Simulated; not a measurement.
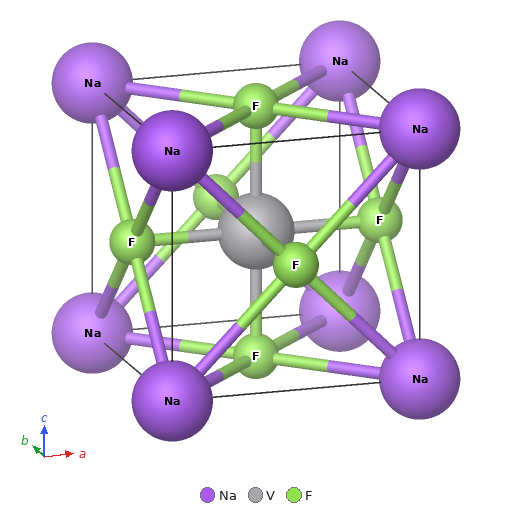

System: NaVF₃, space group Pm-3m (No. 221). The picture shows the cell.

Starting cell:
```
CELL_PARAMETERS angstrom
4.16784 0.00000 0.00000
0.00000 4.16784 0.00000
0.00000 0.00000 4.16784
ATOMIC_POSITIONS crystal
Na 0.00000 0.00000 0.00000
V 0.50000 0.50000 0.50000
F 0.00000 0.50000 0.50000
F 0.50000 0.00000 0.50000
F 0.50000 0.50000 0.00000
```

Computed with an electronic-structure code: several magnetic starts of one crystal ranked at fixed atoms, signs over the magnetic atoms (u up, d down), a propagation vector with a half doubling the cell with reversed moments; plane-wave DFT of a periodic cell. Level: PBE.

```json
{"setting": "cell charge", "value": "0 e"}
{"setting": "exact exchange fraction", "value": "0"}
{"setting": "dispersion correction", "value": "none"}
{"setting": "potentials", "value": "PAW default"}
{"setting": "wave cutoff", "value": "420 eV"}
{"setting": "k mesh", "value": "8x8x8"}
{"setting": "occupation rule", "value": "Gaussian"}
{"setting": "occupation width", "value": "0.1 eV"}
```

The k mesh is that of the cell as given; doubled cells use half as many points along the doubled vectors; key: 1 = non-magnetic; 2 = ferromagnetic; 3 = parallel large; 4 = antiferromagnetic doubled q=(0 0 1/2); 5 = antiferromagnetic doubled q=(0 1/2 1/2); 6 = antiferromagnetic doubled q=(1/2 1/2 1/2); 7 = parallel small.

Predict the energy above the lowest of each magnetic start.

Among these starts the lowest is no. 6; the next, no. 5, is 4 meV/atom higher.

| magnetic start | energy above the lowest (meV/atom) | largest site moment (μB) | final order |
| --- | --- | --- | --- |
| no. 1 | 319 | 0.000 | non-magnetic |
| no. 2 | 10 | 2.212 | ferromagnetic |
| no. 3 | 10 | 2.212 | ferromagnetic |
| no. 4 | 7 | 2.207 | antiferromagnetic |
| no. 5 | 4 | 2.204 | antiferromagnetic |
| no. 6 | 0 | 2.202 | antiferromagnetic |
| no. 7 | 10 | 2.212 | ferromagnetic |

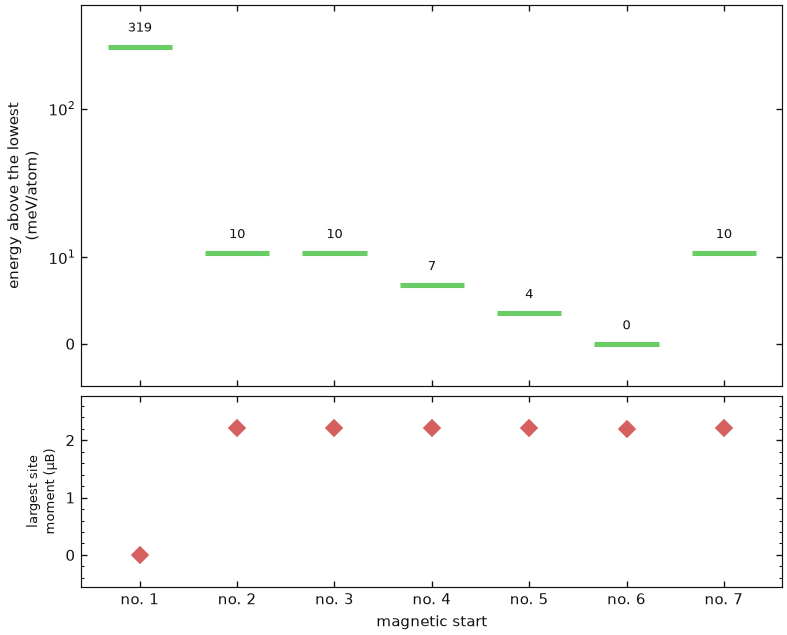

The energy axis is linear near zero and logarithmic beyond.

Timing: 7 timed runs behind this (PBE single point; inputs of 5 to 10 atoms) needed 3.3 to 35 s of wall time each (median 13 s), on one thread of Arm Neoverse V2. Launch command: `dft run input.yaml --threads 1 --pin off --max-ram 2560MiB --backend cpu --events-out ev --progress --plain --runs-dir out`. The hosts were shared with other jobs. The program was a development build.
